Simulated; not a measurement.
**Single-point calculation, with input and output: Zr2N**

The run: single-point calculation of Zr2N (Pnnm, 6 atoms in the cell). Method and program: DFT PBEsol, scalar-relativistic, plane waves, PAW, no spin polarisation.

The structure derives from a Materials Project entry. It belongs to a series of runs on one base structure; here: mode 4 (51.0 1/cm) frozen in, largest displacement +0.125 A. Figures and captions count atoms from 1; the log counts them from 0 in places.

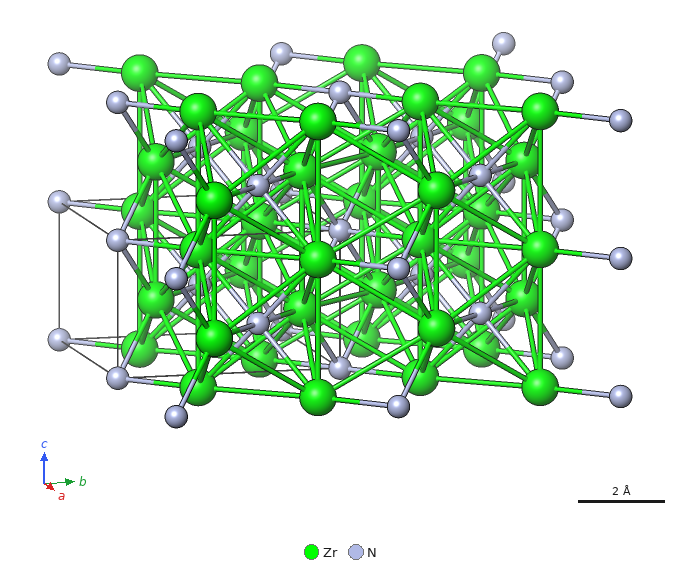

*The structure (ball-and-stick view of the cell of the calculation, repeated 2 × 2 × 2, seen slightly off an axis). An atom can appear more than once, as a periodic image.*

Near neighbours in the periodic cell (some may lie outside the picture): Zr has 3 N at 2.25 to 2.26 Å and 11 Zr at 3.10 to 3.27 Å; N has 6 Zr at 2.25 to 2.26 Å.

## Input
```yaml
crystal:
  lattice:
    - [5.3700488437, 0.0, 0.0]
    - [0.0, 5.3700488437, 0.0]
    - [0.0, 0.0, 3.272622999]
  atoms:
    - { symbol: Zr, position: [0.3127118266, 0.279792816, 0.0] }
    - { symbol: Zr, position: [0.6872881734, 0.720207184, 0.0] }
    - { symbol: Zr, position: [0.8127118266, 0.220207184, 0.5] }
    - { symbol: Zr, position: [0.1872881734, 0.779792816, 0.5] }
    - { symbol: "N", position: [0.0, 0.0, 0.0] }
    - { symbol: "N", position: [0.5, 0.5, 0.5] }
basis:
  ecutwfc: 420
kpoints:
  mp_grid: { grid: [10, 10, 14] }
hamiltonian:
  xc: pbesol
scf:
  occupations: { method: gaussian, width: 0.15 }
output:
  forces: true
  stress: true
  eigenvalues: true
  write_density: true
  write_potential: true
  elf: true
  volumetric_format: npy
```

Launched with:
```bash
dft run input.yaml --threads 2 --pin off --max-ram 5120MiB --backend cpu --events-out ev --progress --plain --runs-dir out
```

## Output
```
Engine: dft, x86_64-unknown-linux-gnu
Pseudopotentials: kind: paw
Pseudopotential: Zr, paw, valence charge 12, recommended cutoff 420 eV (normal), Zr.paw
Pseudopotential: N, paw, valence charge 5, recommended cutoff 420 eV (normal), N.paw
Functional definition: PBEsol
  exchange = pbesol_x
  correlation = pbesol_c
Crystal: 6 atoms, lattice volume = 94.374 Å³
Basis set: ecut = 420 eV, 1859 PW (Γ), exchange–correlation on 72×72×48 points (8 copies of the dense FFT grid, shifted against one another)
Bands: 35, of which v1, the nominal top of the filled ones, is band 29 counted from 1 (28 counted from 0)
Symmetry: 8 space group operations
Space group: Pnnm (ITA 58), of the structure as read, at distance tolerance 4.6e-5 Å
k-points: 288 of 1400
Non-local potential: Zr, projectors of the file, l = 0: 3, l = 1: 2, l = 2: 2, l = 3: 2
Non-local potential: N, projectors of the file, l = 0: 2, l = 1: 2, l = 2: 1
PAW form: soft (Blöchl's): semilocal exchange-correlation on the pseudo side does not see the compensation charge
PAW frozen core: Zr, regenerated for the run's functional, and the local potential with it (the file was generated under x = pbe(κ = 0.804, μ = 0.2195149727645171), c = pbe(β = 0.06672455060314922))
PAW frozen core: N, regenerated for the run's functional, and the local potential with it (the file was generated under x = pbe(κ = 0.804, μ = 0.2195149727645171), c = pbe(β = 0.06672455060314922))
PAW one-centre angular grid: Zr, 590 points (default); XC on 64 Gauss nodes
PAW one-centre angular grid: N, 110 points (default); XC on 64 Gauss nodes
Initial density: superposition of atomic densities (neutral atoms: chi_scale 0, normalization atom), corrected by the library's trained network
Initial wavefunctions: pseudopotential atomic-orbital guess
Functional: x = pbesol(κ = 0.804, μ = 0.12345679012345678), c = pbesol(β = 0.046)
SCF iter   1: F=—  HF=-17279.762049 eV  |F-HF|=—  |Δ(HF+E_count)|=         —  Δρ=6.59e-3  dr2=2.49e-2  ethr=1.77e-3  ⟨swp⟩=4.5  Hψ=38524  notcnv=0
preconditioner: auto → Kerker (q_TF=auto, 2.516 Å⁻¹)  [metal: Δε(μ)=0.014 eV  Ē_g=6.718 eV  σ=0.150 eV  W_gap=0.05  n_scr=22 (ndim 8)  ℏωp=19.5 eV  f_vac=0.000  D(μ)=3.23/eV (n_scr^D=22)]
SCF iter   2: F=—  HF=-17279.756686 eV  |F-HF|=—  |Δ(HF+E_count)|=   5.36e-3  Δρ=3.99e-3  dr2=9.08e-3  ethr=4.30e-5  ⟨swp⟩=1.1  Hψ=12710  notcnv=0
SCF iter   3: F=—  HF=-17279.755365 eV  |F-HF|=—  |Δ(HF+E_count)|=   1.32e-3  Δρ=8.50e-4  dr2=7.03e-4  ethr=1.57e-5  ⟨swp⟩=2.5  Hψ=15836  notcnv=0
SCF iter   4: F=—  HF=-17279.755235 eV  |F-HF|=—  |Δ(HF+E_count)|=   1.30e-4  Δρ=2.70e-4  dr2=5.95e-5  ethr=1.21e-6  ⟨swp⟩=2.0  Hψ=12856  notcnv=0
SCF iter   5: F=—  HF=-17279.755269 eV  |F-HF|=—  |Δ(HF+E_count)|=   3.33e-5  Δρ=5.44e-5  dr2=2.66e-6  ethr=1.03e-7  ⟨swp⟩=2.1  Hψ=11948  notcnv=0
SCF iter   6: F=—  HF=-17279.755268 eV  |F-HF|=—  |Δ(HF+E_count)|=   4.98e-7  Δρ=1.10e-5  dr2=1.21e-7  ethr=4.58e-9  ⟨swp⟩=2.0  Hψ=16311  notcnv=0
SCF iter   7: F=-17279.755268 eV  HF=-17279.755268 eV  |F-HF|=1.89e-9  |Δ(HF+E_count)|=   2.79e-8  Δρ=2.14e-6  dr2=4.76e-9  ethr=1.72e-10  ⟨swp⟩=11.8  Hψ=61706  notcnv=0
SCF 1 converged in 7 iterations: F = -17279.755268 eV  dr2 = 4.76e-9
  greatest PAW one-centre occupation: 0.996 electrons in one spin orbital (limit 2), on the Zr atom at site 3 (counted from 0), in its partial waves of l = 0
SCF converged after 7 iterations
Free energy (F): -17279.755268 eV
Harris-Foulkes:  -17279.755268 eV  (|F-HF|=1.89e-9)
Internal energy: -17279.718659 eV  (E = F + TS)
E sigma→0 (E₀):  -17279.736964 eV
Entropy (-TS):   -0.036609 eV (-6.101 meV/atom)
Fermi energy:    15.228541 eV
--- Per-component energies (eV) ---
  E_band       = -265.950066
  E_kinetic    = 1602.087287
  E_local      = -2684.876240  (includes V_loc(G=0)·N_el)
  E_nonlocal   = 413.244149
  E_hartree    = 843.390065
  E_xc         = -766.096398
  E_vxc        = -920.337251  (∫ρ·V_xc dr)
  E_paw        = -11843.998006  (= ΣΔE_a)
  E_vpaw       = -362.849553  (= ΣTr[D̂ρ^β])
  E_aug_tail   = 0.000273  (compensation charges beyond the density's cutoff)
  E_ewald      = -4844.188869
  E_core_change = 0.719079  (= ΣΔE_core)
  E_smearing   = -0.036609  (= −TS)
  E_closure    = -0.000000  (closes the sum)
  Σ components = -17279.755268   (vs F -17279.755268, Δ=0.00e0)
--- Forces (eV/Å), atoms counted from 1 ---
  atom   1  Zr    -0.07515505     0.12140482     0.00000000
  atom   2  Zr     0.07515505    -0.12140482     0.00000000
  atom   3  Zr    -0.07515505    -0.12140482     0.00000000
  atom   4  Zr     0.07515505     0.12140482     0.00000000
  atom   5  N      0.00000000     0.00000000     0.00000000
  atom   6  N     -0.00000000     0.00000000     0.00000000
  max |Σ_I F_I| component: 1.39e-17 eV/Å
--- Stress (GPa, compression-positive) ---
        2.374358       0.000000       0.000000
        0.000000      -2.855948       0.000000
        0.000000       0.000000      -0.675471
  P = ⅓ Tr σ = -0.3857 GPa (-3.857 kbar)
--- Band table (eV; the first three rows and the last of 288) ---
  k-point 0: bands = ["-33.2752", "-33.1298", "-33.1088", "-33.0560", "-12.2832", "-11.6570", "-11.6289", "-11.4859", "-11.3014", "-11.1172", "-11.0332", "-10.9931", "-10.8884", "-10.8740", "-10.8292", "-10.8260", "-0.0489", "1.5712", "9.2333", "9.4090", "10.0606", "10.9936", "11.2413", "11.4250", "11.9725", "13.2432", "15.6114", "15.7590", "16.0050", "16.0275", "16.3978", "16.4700", "16.6251", "16.9571", "17.5887"]
  k-point 1: bands = ["-33.2705", "-33.1276", "-33.1071", "-33.0567", "-12.2673", "-11.6450", "-11.6169", "-11.4760", "-11.3213", "-11.1267", "-11.0589", "-11.0205", "-10.9109", "-10.8921", "-10.8363", "-10.8320", "-0.0147", "1.5608", "9.3134", "9.4908", "9.9738", "11.0029", "11.2399", "11.5510", "11.9031", "13.3234", "15.5266", "15.5798", "15.6171", "15.9506", "16.1041", "16.7320", "16.7544", "17.4276", "17.6610"]
  k-point 2: bands = ["-33.2568", "-33.1212", "-33.1023", "-33.0590", "-12.2214", "-11.6100", "-11.5818", "-11.4470", "-11.3749", "-11.1577", "-11.1289", "-11.0952", "-11.0087", "-10.9049", "-10.8605", "-10.8520", "0.0806", "1.5262", "9.5349", "9.7155", "9.7980", "11.0261", "11.2328", "11.7132", "11.8590", "13.5496", "14.9967", "15.2987", "15.3048", "15.3172", "16.3110", "17.0410", "17.1212", "17.8113", "17.8360"]
  k-point 287: bands = ["-33.1182", "-33.1182", "-33.0850", "-33.0850", "-12.0767", "-12.0767", "-11.7721", "-11.7721", "-11.1590", "-11.1590", "-11.1548", "-11.1548", "-11.0807", "-11.0807", "-10.9714", "-10.9714", "0.8131", "0.8131", "10.3072", "10.3072", "10.3965", "10.3965", "10.7181", "10.7181", "13.6912", "13.6912", "14.2388", "14.2388", "15.0897", "15.0897", "16.5542", "16.5542", "17.8800", "17.8800", "19.2116"]
```

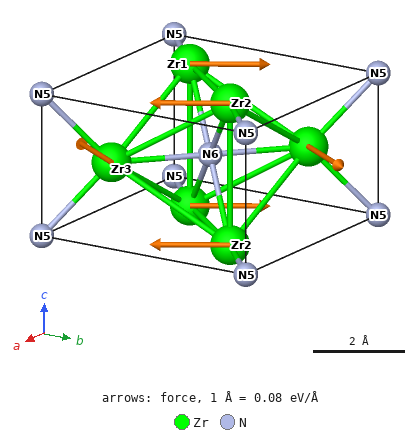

*Forces on the atoms as orange arrows (ball-and-stick view of the cell of the calculation, seen at an oblique angle; atoms are numbered from 1 in the order of the input).*

The largest act on all 4 Zr atoms (0.14 eV/Å). The geometry is not a stationary point of this energy.

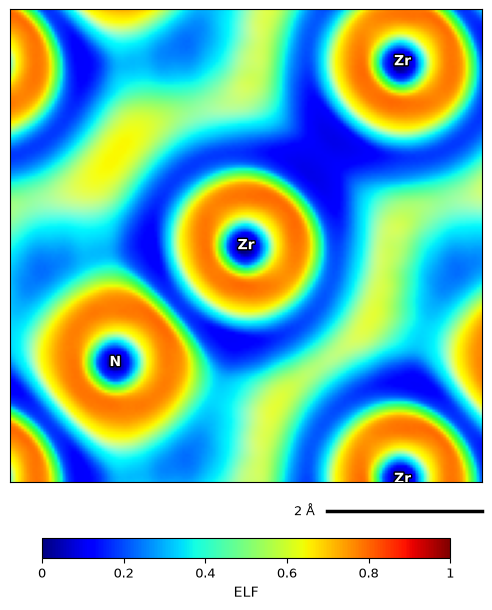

*ELF on the (001) plane of the conventional cell.*

Zr–N (2.25 Å): the ELF peaks at about 0.80 in the valence shell of N, 0.6 Å from its nucleus, and drops to about 0.15 between the two atoms; no shared pair; the contact is polar. Zr–Zr (3.10 Å): the ELF is about 0.10 at the midpoint (no shared electron pair).  The strong features right at Zr lie inside the PAW spheres (semicore, d or f shells) and say nothing about bonding. The plotted fields are those of the smooth pseudo-waves, so they aren't physical inside the PAW spheres.

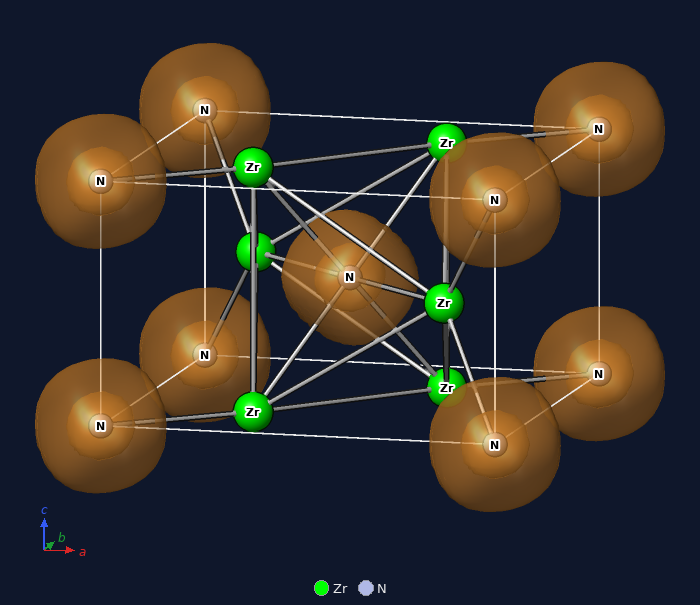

*Isosurface of the ELF at 0.7 (orange), seen slightly off an axis. Only the valence region is drawn (cores and ρ < 0.01 e/Å³ removed). Sticks mark near contacts. The outline is the cell set on symmetry axes.*

Profiles from the grid: Zr–N (2.25 Å): the ELF peaks at about 0.80 in the valence shell of N, 0.6 Å from its nucleus, and drops to about 0.15 between the two atoms (a polar contact without a shared pair, in a metal). Zr–Zr (3.10 Å): the ELF is about 0.10 at the midpoint; no shared electron pair.

## Key numbers

- outcome: converged
- space group (tolerance 0.01 Å): Pnnm (58)
- electrons treated: 58
- free energy: −17279.7553 eV
- Fermi energy: 15.229 eV
- gap on the k-point mesh: none (metallic)
- pressure: −0.39 GPa
- largest force (length of the vector): 0.143 eV/Å
- hardware: 2 threads of Intel Xeon @ 2.50GHz (Skylake/Cascade Lake), 192 GiB of memory available, shared host
- wall time: 41 s (CPU time 77 s)
- peak memory: 0.91 GiB
